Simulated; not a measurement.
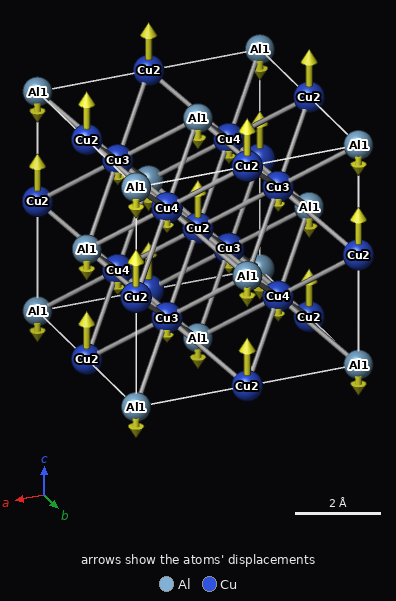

Phonons of solid AlCu$_{3}$ at 0.98 times its rest volume, at the zone centre. The optical levels lie at 171 (×3), 204 (×3), 310 (×3) cm⁻¹. One mode is drawn. Displacements are drawn as yellow arrows; their common scale and sign are arbitrary. Style: ball-and-stick. Shown: the conventional cell (4 times the calculation's cell), from a free direction. Lengths and directions refer to the drawn axes.

The calculation used DFT PBEsol, scalar-relativistic, plane waves, PAW. Set-up: plane-wave cutoff 420 eV; k-point mesh 12 × 12 × 12; occupations fermi dirac; smearing width 0.15 eV; no spin polarisation.

The frequencies depend somewhat on the k-mesh and the smearing.

Question: Which of these frequencies is the drawn mode's?

Answer: The level at 204 cm⁻¹. This is the T₁u mode (triply degenerate; one member of the set is drawn), optical level 2 of 3, counted from below, infrared-active by symmetry. The Cu (4b) sublattice moves against the Al and Cu (8c) sublattices, along c; the kinetic energy is shared as Cu 91 %, Al 9 %. In this calculation the crystal has no gap, so free carriers would screen its infrared response.

The PBEsol phonon run behind this needed 2.4 min on one thread of AMD EPYC 7R43 (Zen 3), with a peak memory of 1.2 GiB. The command was `dft run input.yaml --threads 1 --pin off --max-ram 3072MiB --backend cpu --events-out ev --progress --plain --runs-dir out`. The host was shared with other jobs. The program was a development build.
